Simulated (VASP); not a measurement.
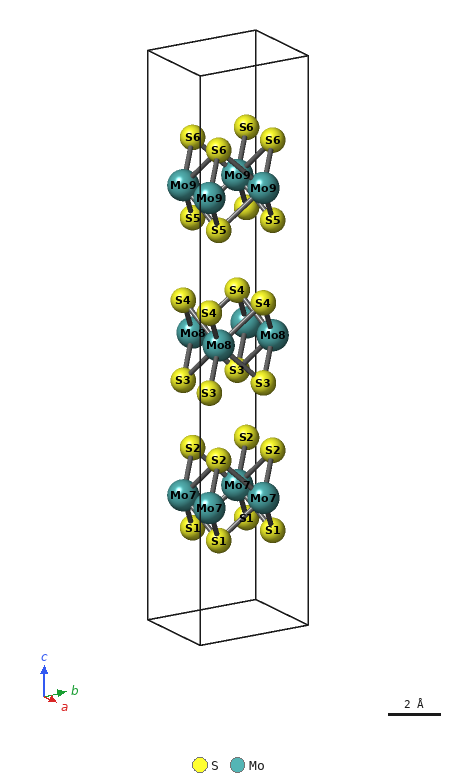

**Figure 1.** The structure as given in the input (ball-and-stick view of the 2 × 2 repeat of the cell, with the vacuum cut short, seen slightly off an axis; atoms are numbered from 1 in the order of the input). Near neighbours in the crystal (not all of them lie inside the picture): S has 3 Mo at 2.40 Å; Mo has 6 S at 2.40 Å.

# Electronic-structure run of MoS$_{2}$ (part 1 of 2)

MoS$_{2}$ (slab, 9 atoms in the cell), computed with Kohn-Sham DFT of a periodic cell, PBE with D3(BJ), VASP PAW PBE potentials, recommended, no spin polarisation (VASP 6.6.1).

The structure derives from an entry of the Crystallography Open Database.

**OSZICAR**
```
N       E                     dE             d eps       ncg     rms          rms(c)
DAV:   1     0.668567754759E+03    0.66857E+03   -0.42567E+04  2294   0.140E+03
DAV:   2    -0.211883253553E+02   -0.68976E+03   -0.66769E+03  2265   0.345E+02
DAV:   3    -0.679327253161E+02   -0.46744E+02   -0.45604E+02  2292   0.790E+01
DAV:   4    -0.696964403795E+02   -0.17637E+01   -0.17513E+01  2411   0.147E+01
DAV:   5    -0.697527962166E+02   -0.56356E-01   -0.56306E-01  2486   0.254E+00    0.430E+01
DAV:   6    -0.665298218286E+02    0.32230E+01   -0.24791E+01  2054   0.239E+01    0.162E+01
DAV:   7    -0.660766145791E+02    0.45321E+00   -0.11660E+01  2031   0.163E+01    0.105E+01
DAV:   8    -0.653916267287E+02    0.68499E+00   -0.22910E+00  2251   0.762E+00    0.361E+00
DAV:   9    -0.654210108945E+02   -0.29384E-01   -0.28036E-01  2408   0.206E+00    0.194E+00
DAV:  10    -0.653957744693E+02    0.25236E-01   -0.97511E-02  2215   0.160E+00    0.476E-01
[... 41 further cycles ...]
DAV:  10    -0.220938455651E+05   -0.19840E-06     1676
       N       E                     dE             ncg
DAV:   1     0.186324549459E+05   -0.37061E+05     1244
DAV:   2     0.119127864758E+05   -0.67197E+04     1271
DAV:   3     0.115476727978E+05   -0.36511E+03     1160
DAV:   4     0.115364094467E+05   -0.11263E+02     1213
DAV:   5     0.115360153004E+05   -0.39415E+00     1263
DAV:   6     0.115360037126E+05   -0.11588E-01     1303
DAV:   7     0.115360033145E+05   -0.39808E-03     1344
DAV:   8     0.115360033080E+05   -0.65399E-05     1072
DAV:   9     0.115360033076E+05   -0.32784E-06      768
```

**Parts of OUTCAR**
```
SYSTEM = MoS2
   PREC = Accurate
   ENCUT = 520
   EDIFF = 1E-6
   ISMEAR = 0
   LREAL = .FALSE.
   LASPH = .TRUE.
   NELM = 80
   ISIF = 2
   GGA = PE
   IVDW = 12
 IVDW          = 12
 VDW_S6        =  1.00000000  s6, scaling of the dipole-dipole dispersion
 VDW_S8        =  0.78750002  s8, scaling of the dipole-quadrupole dispersion
 VDW_A1        =  0.42890000  a1, scaling of the critical radii
 VDW_A2        =  4.44070005  a2, offset of the critical radii
 VDW_RADIUS    = 50.20216178  two-body interaction cutoff (in Angstroms)
 VDW_CNRADIUS  = 21.16708996  CN, coordination number cutoff (in Angstroms)

 ion  position               nearest neighbor table
   1  0.333  0.667  0.272-   7 2.40   7 2.40   7 2.40
   2  0.333  0.667  0.366-   7 2.40   7 2.40   7 2.40
   3  0.667  0.333  0.453-   8 2.40   8 2.40   8 2.40
   4  0.667  0.333  0.547-   8 2.40   8 2.40   8 2.40
   5  0.333  0.667  0.634-   9 2.40   9 2.40   9 2.40
   6  0.333  0.667  0.728-   9 2.40   9 2.40   9 2.40
   7  0.667  0.333  0.319-   2 2.40   2 2.40   2 2.40   1 2.40   1 2.40   1 2.40
   8  0.333  0.667  0.500-   3 2.40   4 2.40   3 2.40   4 2.40   3 2.40   4 2.40
   9  0.667  0.333  0.681-   5 2.40   5 2.40   5 2.40   6 2.40   6 2.40   6 2.40

  LATTYP: Found a hexagonal cell.
 ALAT       =     3.1503598999
 C/A-ratio  =    10.6191981434

  Lattice vectors:

 A1 = (   3.1503598999,   0.0000000000,   0.0000000000)
 A2 = (  -1.5751799500,   2.7282916999,   0.0000000000)
 A3 = (   0.0000000000,   0.0000000000,  33.4542960000)

Analysis of symmetry for initial positions (statically):
=====================================================================
 Subroutine PRICEL returns:
 Original cell was already a primitive cell.

 Routine SETGRP: Setting up the symmetry group for a
 hexagonal supercell.

 Subroutine GETGRP returns: Found 12 space group operations
 (whereof 12 operations were pure point group operations)
 out of a pool of 24 trial point group operations.

The static configuration has the point symmetry D_3h.

Analysis of symmetry for dynamics (positions and initial velocities):
=====================================================================
 Subroutine PRICEL returns:
 Original cell was already a primitive cell.

 Routine SETGRP: Setting up the symmetry group for a
 hexagonal supercell.

 Subroutine GETGRP returns: Found 12 space group operations
 (whereof 12 operations were pure point group operations)
 out of a pool of 24 trial point group operations.

The dynamic configuration has the point symmetry D_3h.

 Subroutine INISYM returns: Found 12 space group operations
 (whereof 12 operations are pure point group operations),
 and found     1 'primitive' translations

----------------------------------------------------------------------------------------

                                     Primitive cell

  volume of cell :     287.5430

  direct lattice vectors                    reciprocal lattice vectors
     3.150359900  0.000000000  0.000000000     0.317424051  0.183264861  0.000000000
    -1.575179950  2.728291700  0.000000000     0.000000000  0.366529723  0.000000000
     0.000000000  0.000000000 33.454296000     0.000000000  0.000000000  0.029891527

  length of vectors
     3.150359900  3.150359896 33.454296000     0.366529722  0.366529723  0.029891527

  position of ions in fractional coordinates (direct lattice)
     0.333333330  0.666666670  0.271975686
     0.333333330  0.666666670  0.365626819
     0.666666670  0.333333330  0.453220198
     0.666666670  0.333333330  0.546779802
     0.333333330  0.666666670  0.634373181
     0.333333330  0.666666670  0.728024314
     0.666666670  0.333333330  0.318825980
     0.333333330  0.666666670  0.500000000
     0.666666670  0.333333330  0.681174020

  ion indices of the primitive-cell ions
   primitive index   ion index
                 1           1
                 2           2
                 3           3
                 4           4
                 5           5
                 6           6
                 7           7
                 8           8
                 9           9

----------------------------------------------------------------------------------------

 KPOINTS: regular mesh

Automatic generation of k-mesh.
 Grid dimensions read from file:
 generate k-points for:   12   12    1

 Generating k-lattice:

  Cartesian coordinates                     Fractional coordinates (reciprocal lattice)
     0.026452004  0.015272072  0.000000000     0.083333333  0.000000000  0.000000000
     0.000000000  0.030544144  0.000000000     0.000000000  0.083333333  0.000000000
     0.000000000  0.000000000  0.029891527     0.000000000  0.000000000  1.000000000

  Length of vectors
     0.030544144  0.030544144  0.029891527

  Shift w.r.t. Gamma in fractional coordinates (k-lattice)
     0.000000000  0.000000000  0.000000000

 Subroutine IBZKPT returns following result:
 ===========================================

 Found     19 irreducible k-points:

 Following reciprocal coordinates:
            Coordinates               Weight
  0.000000  0.000000  0.000000      1.000000
  0.083333 -0.000000  0.000000      6.000000
  0.166667  0.000000  0.000000      6.000000
  0.250000 -0.000000  0.000000      6.000000
  0.333333  0.000000  0.000000      6.000000
  0.416667 -0.000000  0.000000      6.000000
  0.500000 -0.000000  0.000000      3.000000
  0.083333  0.083333  0.000000      6.000000
  0.166667  0.083333  0.000000     12.000000
  0.250000  0.083333  0.000000     12.000000
  0.333333  0.083333  0.000000     12.000000
  0.416667  0.083333  0.000000     12.000000
  0.166667  0.166667  0.000000      6.000000
  0.250000  0.166667  0.000000     12.000000
  0.333333  0.166667  0.000000     12.000000
  0.416667  0.166667  0.000000      6.000000
  0.250000  0.250000  0.000000      6.000000
  0.333333  0.250000  0.000000     12.000000
  0.333333  0.333333  0.000000      2.000000
   k-points           NKPTS =     19   k-points in BZ     NKDIM =     19   number of bands    NBANDS=     49
   number of dos      NEDOS =    301   number of ions     NIONS =      9
   total plane-waves  NPLWV = 144000
   dimension x,y,z NGX =    24 NGY =   24 NGZ =  250
   dimension x,y,z NGXF=    48 NGYF=   48 NGZF=  500
   ions per type =               6   3
   NGX,Y,Z   is equivalent  to a cutoff of  12.66, 12.66, 12.42 a.u.
   NGXF,Y,Z  is equivalent  to a cutoff of  25.33, 25.33, 24.85 a.u.
 SYSTEM =  MoS2
   PREC   = accura    normal or accurate (medium, high low for compatibility)
   ISTART =      0    job   : 0-new  1-cont  2-samecut
   ICHARG =      2    charge: 1-file 2-atom 10-const
   ISPIN  =      1    spin polarized calculation?
   LNONCOLLINEAR =      F non collinear calculations
   LSORBIT =      F    spin-orbit coupling
   LASPH  =      T    aspherical Exc in radial PAW
   ENCUT  =  520.0 eV  38.22 Ry    6.18 a.u.   5.86  5.86 62.20*2*pi/ulx,y,z
   NELM   =     80;   NELMIN=  2; NELMDL= -5     # of ELM steps
   EDIFF  = 0.1E-05   stopping-criterion for ELM
   LREAL  =      F    real-space projection
   EDIFFG = 0.1E-04   stopping-criterion for IOM
   NSW    =      0    number of steps for IOM
   IBRION =     -1    ionic relax: 0-MD 1-quasi-New 2-CG
   NFREE  =      0    steps in history (QN), initial steepest desc. (CG)
   ISIF   =      2    stress and relaxation
   ISYM   =      2    0-nonsym 1-usesym 2-fastsym
   POTIM  = 0.5000    time-step for ionic-motion
   TEBEG  =    0.0;   TEEND  =   0.0 temperature during run
   PSTRESS=    0.0 pullay stress
   NELECT =      78.0000    total number of electrons
   NUPDOWN=      -1.0000    fix difference up-down
   EMIN   =  10.00;   EMAX   =-10.00  energy-range for DOS
   EFERMI =   0.00;   METHOD = LEGACY
   ISMEAR =     0;   SIGMA  =   0.03  broadening in eV -4-tet -1-fermi 0-gaus
   EFERMI_NEDOS =   21; number of points for ismear=-14 and -15
   IALGO  =     38    algorithm
   IMIX   =      4    mixing-type and parameters
     AMIX     =   0.40;   BMIX     =  1.00
     AMIX_MAG =   1.60;   BMIX_MAG =  1.00
  volume/ion in A,a.u.               =      31.95       215.60
  Fermi-wavevector in a.u.,A,eV,Ry     =   1.059755  2.002646 15.280435  1.123080
  Thomas-Fermi vector in A             =   2.195112
   LORBIT       =      0    0 simple, 1 ext, 2 COOP (PROOUT), +10 PAW based schemes
   GGA     = PE    functional components
   LHFCALC =     F    Hartree Fock is set to
   AEXX    =    0.0000 exact exchange contribution
   IVDW    =    12    specifies the selected vdW correction
   LEPSILON=     F    determine dielectric tensor
   LRPA    =     F    only Hartree local field effects (RPA)
 non-spin polarized calculation
 Gauss-broadening in eV      SIGMA  =   0.03
  energy-cutoff  :      520.00
  volume of cell :      287.54
 maximum number of plane-waves:      7782
 NGX is ok and might be reduce to    24
   NGX = 11   NGY = 11   NGZ =125

 dipolmoment           0.000000      0.000000     -0.000000 electrons x Angstroem

 number of electron      77.9999997 magnetization

 dipolmoment           0.000000      0.000000      0.000000 electrons x Angstroem

 Free energy of the ion-electron system (eV)
  ---------------------------------------------------
  ext. energy  EPLUGINS =         0.00000000
  ---------------------------------------------------
  free energy    TOTEN  =       -65.39550354 eV

  energy without entropy =      -65.39550354  energy(sigma->0) =      -65.39550354

 E-fermi :   2.0537     XC(G=0):  -6.3265     alpha+bet : -7.5305

 val. band max:        1.8166263392   @ k =   0.0000   0.0000   0.0000
 cond. band min:       2.8452734315   @ k =   0.1667   0.1667   0.0000
 fundamental gap:      1.0286470923
 Fermi energy:         2.0536771556

 k-point     1 :       0.0000    0.0000    0.0000
  band No.  band energies     occupation
      1     -59.6138      2.00000
      2     -59.6114      2.00000
      3     -59.6114      2.00000
      4     -33.7770      2.00000
      5     -33.7743      2.00000
      6     -33.7743      2.00000
      7     -33.5368      2.00000
      8     -33.5368      2.00000
      9     -33.5327      2.00000
     10     -33.5327      2.00000
     11     -33.5327      2.00000
     12     -33.5327      2.00000
     13     -13.1264      2.00000
     14     -12.9984      2.00000
     15     -12.8804      2.00000
     16     -11.8749      2.00000
     17     -11.6648      2.00000
     18     -11.4956      2.00000
     19      -4.9774      2.00000
     20      -4.5716      2.00000
     21      -4.1407      2.00000
     22      -1.4349      2.00000
     23      -1.3860      2.00000
     24      -1.3860      2.00000
     25      -1.3651      2.00000
     26      -1.3651      2.00000
     27      -1.3634      2.00000
     28      -1.3634      2.00000
     29      -0.6983      2.00000
     30      -0.2705      2.00000
     31      -0.2705      2.00000
     32      -0.2384      2.00000
     33      -0.2384      2.00000
     34      -0.2249      2.00000
     35      -0.2249      2.00000
     36       0.1664      2.00000
     37       0.8640      2.00000
     38       1.4879      2.00000
     39       1.8166      2.00000
     40       4.0230      0.00000
     41       4.0230      0.00000
     42       4.0429      0.00000
     43       4.0429      0.00000
     44       4.0586      0.00000
     45       4.0586      0.00000
     46       4.2104      0.00000
     47       4.2113      0.00000
     48       4.2929      0.00000
     49       4.3195      0.00000

 k-point     2 :       0.0833   -0.0000    0.0000
  band No.  band energies     occupation
      1     -59.6110      2.00000
      2     -59.6085      2.00000
      3     -59.6085      2.00000
      4     -33.7714      2.00000
      5     -33.7687      2.00000
      6     -33.7687      2.00000
      7     -33.5653      2.00000
      8     -33.5611      2.00000
      9     -33.5611      2.00000
     10     -33.5433      2.00000
     11     -33.5392      2.00000
     12     -33.5392      2.00000
     13     -13.0189      2.00000
     14     -12.8919      2.00000
     15     -12.7741      2.00000
     16     -11.8238      2.00000
     17     -11.6193      2.00000
     18     -11.4561      2.00000
     19      -4.8563      2.00000
     20      -4.4543      2.00000
     21      -4.0222      2.00000
     22      -1.6723      2.00000
     23      -1.6271      2.00000
     24      -1.5993      2.00000
     25      -1.5983      2.00000
     26      -1.2765      2.00000
     27      -1.2540      2.00000
     28      -1.2506      2.00000
     29      -1.1003      2.00000
     30      -0.7433      2.00000
     31      -0.4425      2.00000
     32      -0.4082      2.00000
     33      -0.3931      2.00000
     34      -0.1324      2.00000
     35      -0.0030      2.00000
     36       0.4211      2.00000
     37       0.8611      2.00000
     38       1.3928      2.00000
     39       1.6283      2.00000
     40       3.9155      0.00000
     41       3.9268      0.00000
     42       3.9388      0.00000
     43       4.0097      0.00000
     44       4.0407      0.00000
     45       4.0607      0.00000
     46       4.0842      0.00000
     47       4.1283      0.00000
     48       4.2255      0.00000
     49       4.2685      0.00000
```

Timing: the PBE+D3(BJ) band structure behind this (9 atoms in its input) needed 7.4 min on 4 MPI ranks of Intel Xeon Platinum 8488C (Sapphire Rapids). Launch command: `mpirun -np 4 vasp_std > vasp.out`. The host was shared, so the time is rough.
